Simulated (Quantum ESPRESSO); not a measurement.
## Energy of TiAs along an even scaling of the cell

System: TiAs (4 atoms in the cell).
Method: Kohn-Sham DFT of a periodic cell, r2SCAN, SG15 PBE 1.2, no spin polarisation (Quantum ESPRESSO 7.5).

The 7 runs differ only in the geometry, by an even scaling of the cell at fixed fractional positions. The structure derives from a Materials Project entry.

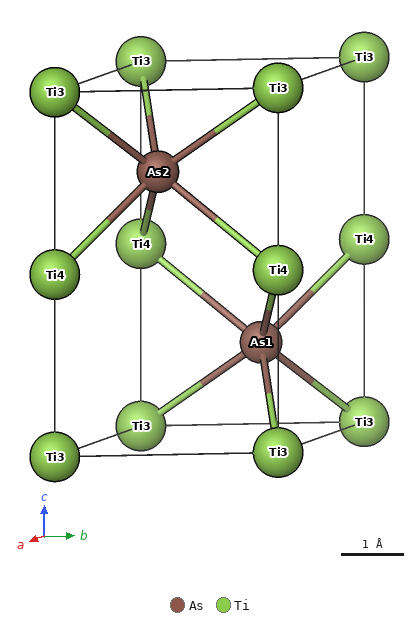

Figure 1. The structure of run 4 (ball-and-stick view of the cell of the calculation, seen slightly off an axis; atoms are numbered from 1 in the order of the input). An atom can appear more than once, as a periodic image.

### Input of run 4
```
&CONTROL
  calculation = 'scf'
  prefix = 'pwscf'
  outdir = './tmp'
  pseudo_dir = './pseudo'
  tstress = .true.
  disk_io = 'nowf'
/
&SYSTEM
  ibrav = 0
  nat = 4
  ntyp = 2
  ecutwfc = 70
  nbnd = 25
  input_dft = 'r2scan'
  occupations = 'smearing'
  smearing = 'fd'
  degauss = 0.00367493
  nosym = .true.
  nr1 = 48
  nr2 = 48
  nr3 = 72
/
&ELECTRONS
  conv_thr = 1d-08
  electron_maxstep = 120
  mixing_beta = 0.5
/
ATOMIC_SPECIES
As    74.9216 As_ONCV_PBE-1.2.upf
Ti    47.8670 Ti_ONCV_PBE-1.2.upf
CELL_PARAMETERS angstrom
   3.6801875022    0.0000000000    0.0000000000
  -1.8400937511    3.1871358676    0.0000000000
   0.0000000000    0.0000000000    6.0236670400
ATOMIC_POSITIONS crystal
As     0.3333333333    0.6666666667    0.2500000000
As     0.6666666667    0.3333333333    0.7500000000
Ti     0.0000000000    0.0000000000    0.0000000000
Ti     0.0000000000    0.0000000000    0.5000000000
K_POINTS automatic
4 4 3 0 0 0
```

Command:
```bash
OMP_NUM_THREADS=1 mpirun -n 4 pw.x -nk 2 -in pw.in > pw.out
```

Lattice vectors (Å) and fractional positions of run 4:
```
   3.680188    0.000000    0.000000
  -1.840094    3.187136    0.000000
   0.000000    0.000000    6.023667
As  0.333333  0.666667  0.250000
As  0.666667  0.333333  0.750000
Ti  0.000000  0.000000  0.000000
Ti  0.000000  0.000000  0.500000
```

Run 3 differs from it as follows:
```diff
-   3.6801875022    0.0000000000    0.0000000000
-  -1.8400937511    3.1871358676    0.0000000000
-   0.0000000000    0.0000000000    6.0236670400
+   3.6554875130    0.0000000000    0.0000000000
+  -1.8277437565    3.1657450495    0.0000000000
+   0.0000000000    0.0000000000    5.9832385263
```

### Results, with one run withheld

| run | volume per atom (Å³) | free energy per atom, from the lowest run given (meV) | pressure (GPa) |
| --- | --- | --- | --- |
| 1 | 16.603 | 29.10 | 9.05 |
| 2 | 16.957 | 12.79 | 5.79 |
| 3 | 17.310 | ? | ? |
| 4 | 17.663 | 0.00 | 0.20 |
| 5 | 18.017 | 2.24 | −2.19 |
| 6 | 18.370 | 9.48 | −4.35 |
| 7 | 18.723 | 21.22 | −6.29 |

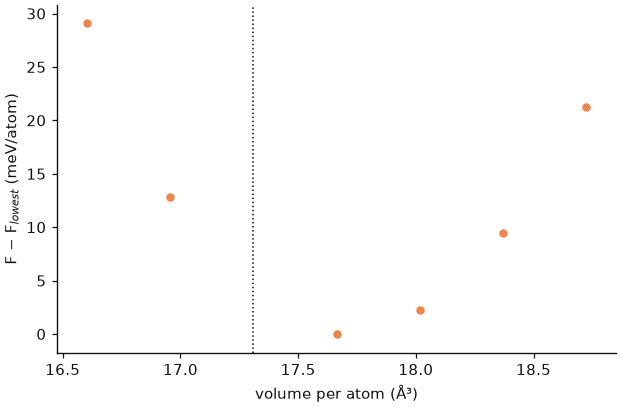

Figure 2. Free energy per atom of the runs given; the dotted line marks run 3.

Estimate the energy of run 3 from the others.

A cubic polynomial in V^(−2/3) (the Birch–Murnaghan form), fitted to the 6 runs given, misses them by at most 0.01 meV per atom. With x = V^(−2/3) − 0.14726 Å⁻², it reads F = −0.011524 − 29.285 x + 7.1487e+05 x² + 3.0594e+05 x³ (meV per atom). At run 3 it gives 3.33 meV per atom, and the run itself gives 3.32. The slope of the fit gives a pressure −dF/dV of 2.85 GPa there, and the run prints 2.84 GPa. The fit has its minimum at 17.692 Å³ per atom, where V d²F/dV² gives 125 GPa. Cell shape and fractional positions are held, so this is the stiffness under even scaling; the relaxed bulk modulus wasn't computed.

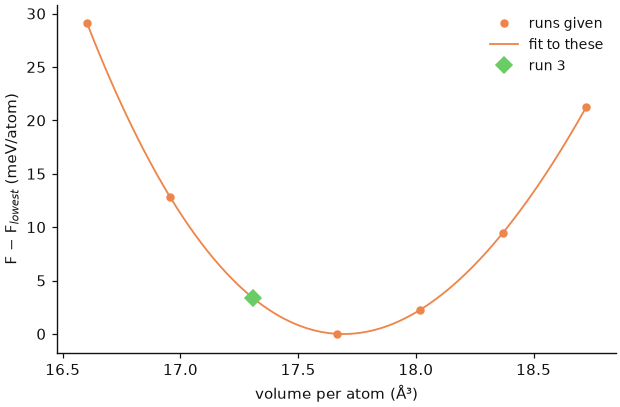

Figure 3. The fit and the withheld run.

### Some lines of the output (run 3)
```
[...]
     total energy              =    -256.45307526 Ry
     total energy              =    -256.45709199 Ry
     total energy              =    -256.45732517 Ry
     total energy              =    -256.45735158 Ry
     total energy              =    -256.45735587 Ry
     total energy              =    -256.45735862 Ry
     total energy              =    -256.45735878 Ry
     total energy              =    -256.45735885 Ry
     total energy              =    -256.45735886 Ry
     the Fermi energy is    12.0504 ev
!    total energy              =    -256.45735886 Ry
     The total energy is F=E-TS. E is the sum of the following terms:
     Computing stress (Cartesian axis) and pressure
          total   stress  (Ry/bohr**3)                   (kbar)     P=       28.44
```

Notes: Further notes kept with the run: potentials made for another functional. Points of doubt noted for this run: coarse mesh; potentials made for another functional. The k-point mesh may be coarse for a cell of this size, so the results may not be converged.

Cost: 7 timed runs behind this (r2SCAN single point; inputs of 4 atoms) needed 48 to 58 s of wall time each (median 55 s), on 4 MPI ranks of Intel Xeon 6975P-C (Granite Rapids). The hosts were shared, so the times are rough.
